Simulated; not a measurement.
## Electronic structure of Ti in real space

The calculation's input:

```
crystal:
  lattice:
    - [2.9382568836, 0.0, 0.0]
    - [-1.4691284418, 2.544605104, 0.0]
    - [0.0, 0.0, 9.3011146031]
  atoms:
    - { symbol: Ti, position: [0.2649254276, 0.6666666667, 0.125] }
    - { symbol: Ti, position: [0.4017412391, 0.6666666667, 0.625] }
    - { symbol: Ti, position: [0.6256219232, 0.3333333333, 0.375] }
    - { symbol: Ti, position: [0.7077114101, 0.3333333333, 0.875] }
basis:
  ecutwfc: 520.0
kpoints:
  mp_grid: { grid: [18, 18, 6] }
hamiltonian:
  xc: pbe
  pseudopotentials: { kind: paw, paw: { folder: soft_1 } }
scf:
  occupations: { method: gaussian, width: 0.15 }
output:
  forces: true
  stress: true
  eigenvalues: true
  write_density: true
  write_potential: true
  elf: true
  volumetric_format: npy
```

Run with:

```sh
dft run input.yaml --threads 4 --pin off --max-ram 8192MiB --backend cpu --events-out ev --progress --plain --runs-dir out
```

Below, planes, directions and counts refer to the conventional cell (a = 5.09 Å, b = 2.94 Å, c = 9.30 Å, α = 90.00°, β = 90.00°, γ = 90.00°).

Space group Cc; not relaxed (largest force 0.3 eV/Å); computed without spin polarisation; PAW files of the earlier set (soft_1).

Level of theory: DFT PBE, scalar-relativistic, plane waves, PAW.

In a PAW calculation such maps are meaningful between the atoms, not at the nuclei.

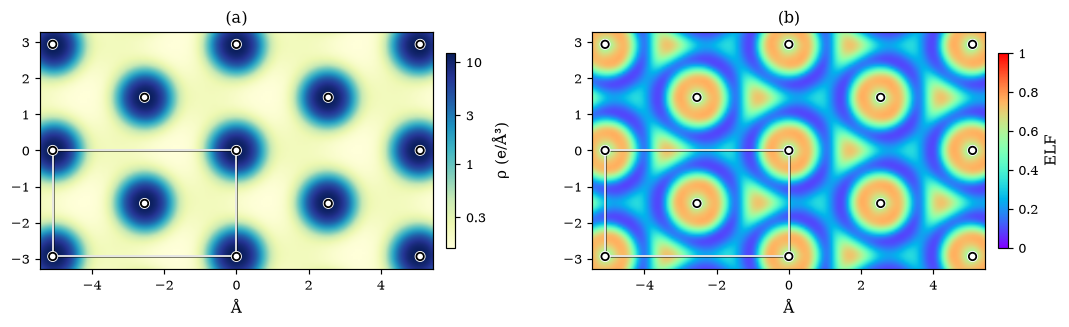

Figure 1. (a) valence pseudo-density; (b) electron localisation function on the (001) plane of the conventional cell. Circles mark the nuclei in the plane (Ti).

### Read the bonding off the picture.

Atoms in the plane: Ti. Ti–Ti (2.94 Å): ρ is about 0.19 e/Å³ halfway; the ELF is about 0.25 at the midpoint: no shared electron pair shows on this line. Between the atoms the lowest density in this plane is 0.15 e/Å³. The ELF has a maximum of about 0.70 in the space between the atoms, on no atom or two-centre bond. The features right at Ti lie inside the PAW spheres, where the map follows smoothed inner orbitals and isn't to be read closely.

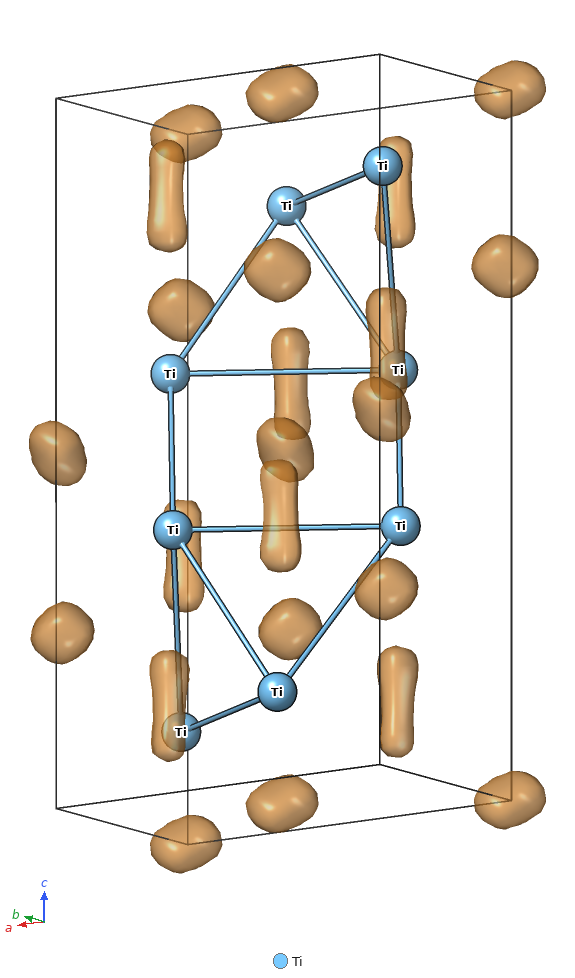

Figure 2. Isosurface of the electron localisation function at 0.65 (orange), seen at an oblique angle. Only the valence region is drawn (cores and ρ < 0.01 e/Å³ removed). Sticks mark near contacts.

### What do the ELF domains correspond to?

At this value the surface marks out 16 pockets between the atoms, centred on no nucleus (multi-centre or interstitial), counted in one cell of 8 atoms. Any copies at cell faces, edges or corners count once. There are no localised bonds or lone pairs at this value. Profiles from the grid: Ti–Ti (2.73 Å): the ELF is about 0.15 at the midpoint; no localised pair shows between them. Ti–Ti (2.84 Å): the ELF is about 0.20 at the midpoint: no localised pair shows between them.

### Does the calculation give a band gap?

It has no gap at the Fermi level in this calculation.

Time and hardware: the PBE single point behind this (4 atoms in its input) took 38 s of wall time on 4 threads of Arm Neoverse V1, with a peak memory of 1.2 GiB. The host was shared, so the time is rough. The program was a development build.
